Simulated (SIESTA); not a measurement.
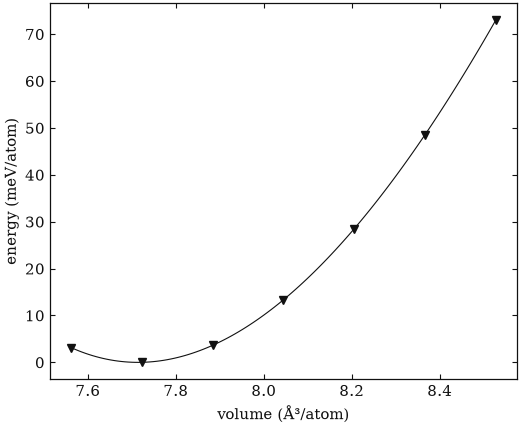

The plot gives the computed energy against volume for SiO₂, space group P4_2/mnm (No. 136).

The given structure:
```cif
data_structure
_symmetry_space_group_name_H-M 'P 1'
_symmetry_Int_Tables_number 1
_cell_length_a 4.2332
_cell_length_b 4.2332
_cell_length_c 2.6935
_cell_angle_alpha 90.000
_cell_angle_beta 90.000
_cell_angle_gamma 90.000
_cell_volume 48.27
loop_
_atom_site_label
_atom_site_type_symbol
_atom_site_fract_x
_atom_site_fract_y
_atom_site_fract_z
_atom_site_occupancy
Si1 Si 0.00000 0.00000 0.00000 1
Si2 Si 0.50000 0.50000 0.50000 1
O1 O 0.80684 0.19316 0.50000 1
O2 O 0.30684 0.30684 0.00000 1
O3 O 0.19316 0.80684 0.50000 1
O4 O 0.69316 0.69316 0.00000 1
```

Calculation (SIESTA 5.4.2): DFT in numerical atomic orbitals with pseudopotentials, no spin polarisation; energies at scaled volumes of the given cell, shape and fractions fixed, counted from the fit's minimum, third-order Birch-Murnaghan fit. Level: LDA.

k mesh 4×4×8; occupations Fermi–Dirac; smearing width 0.05 eV; potentials PseudoDojo 0.4 standard, converted to PSML, two zetas on semicore shells; program settings basis DZP, mesh cutoff 800 Ry.

From this curve and the settings, what does the calculation give for the pressure at the same points?

The pressure falls from 6.75 GPa at volume 7.5618 Å³/atom to −26.35 GPa at 8.5271 Å³/atom, and changes sign near 7.71 Å³/atom.

```tsv
volume (Å³/atom)	pressure (GPa)
7.5618	6.75
7.7227	-0.35
7.8836	-6.73
8.0444	-12.45
8.2053	-17.61
8.3662	-22.21
8.5271	-26.35
```

Limits of the calculation: mulliken charges mean little with such far-reaching orbitals; the atomic fractions, and in a volume scan the shape, are frozen while scaling, which makes layered, chain and framework solids too stiff.

Run time: a run of the LDA equation of state behind this (6 atoms in its input) needed 35 min of wall time on one thread of Intel Xeon at 2.5 GHz (Skylake/Cascade Lake). The host was shared with other jobs.
